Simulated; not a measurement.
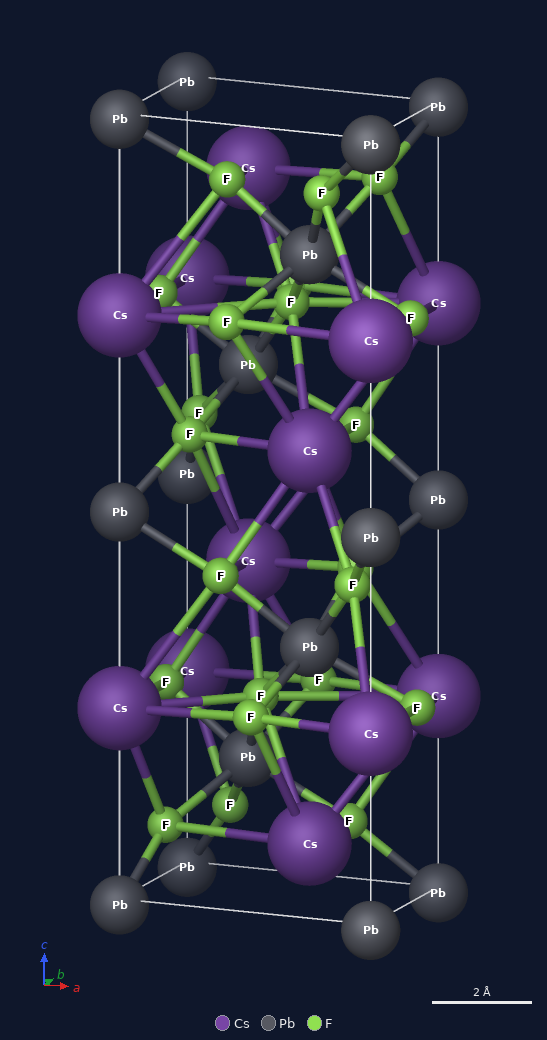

Structure drawing (ball-and-stick), viewed slightly off an axis. Atoms at the boundary of the conventional unit cell (the box) are drawn once for each face, edge or corner they touch. Cell: a = 6.80 Å, b = 6.80 Å, c = 16.01 Å, α = 90.00°, β = 90.00°, γ = 120.00°.

About the cell: it is a structure as deposited in the Crystallography Open Database, scaled to 97.9 % of the listed volume, and it is unrelaxed. It was run through an electronic-structure code as a DFT input.

Q: Characterise what is shown.

A: The material is CsPbF3. Space group: R3c (No. 161). Lattice: rhombohedral (trigonal R). The cell has 30 atoms, namely 6 Cs, 6 Pb, 18 F. Each Cs has twelve F at about 3.1 to 3.7 Å. Pb bonds to six F in a distorted octahedral arrangement at about 2.3 to 2.5 Å. F is linked to four Cs and two Pb in a distorted octahedral arrangement (about 3.1 to 3.7 Å to Cs, 2.3 to 2.5 Å to Pb). The bonds build a three-dimensional framework.

The numbers come from DFT, PAW plane waves, r2SCAN, using a 500 eV plane-wave basis, k-points about 0.23 Å⁻¹ apart, Fermi-Dirac smearing of 0.1 eV, no spin polarisation.

Q: How large a gap does the method give, if there is one?

A: An insulator at this level, with a gap of 3.75 eV on the k-mesh.

Q: Predict the Bader charges.

A: Cs +0.91 e; Pb +1.57 e; F -0.83 e.

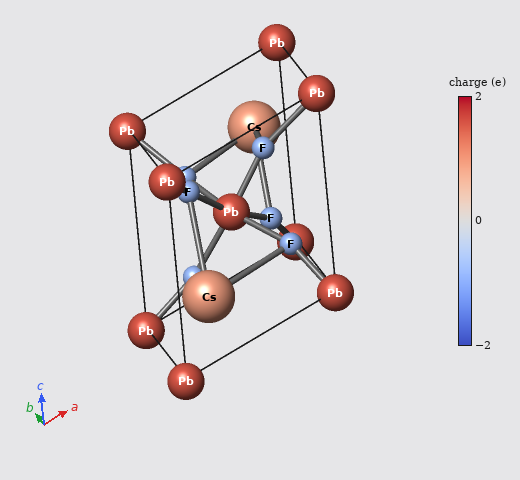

The atoms coloured by those charges. The run's cell of 10 atoms is drawn, so axes and origin can differ from the first picture.

Q: Do the forces and the stress vanish for this geometry?

A: No. The largest force is 0.20 eV/Å, on Pb. The pressure is 1.9 GPa, so the cell would expand.

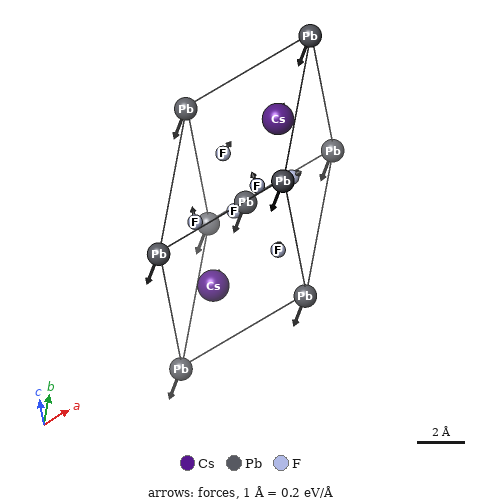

The forces as arrows. The run's cell of 10 atoms is drawn, so axes and origin can differ from the first picture.

The run behind this (10 atoms in its input) needed 5.5 min (wall time) on one thread (processor not recorded). The program was a development build.
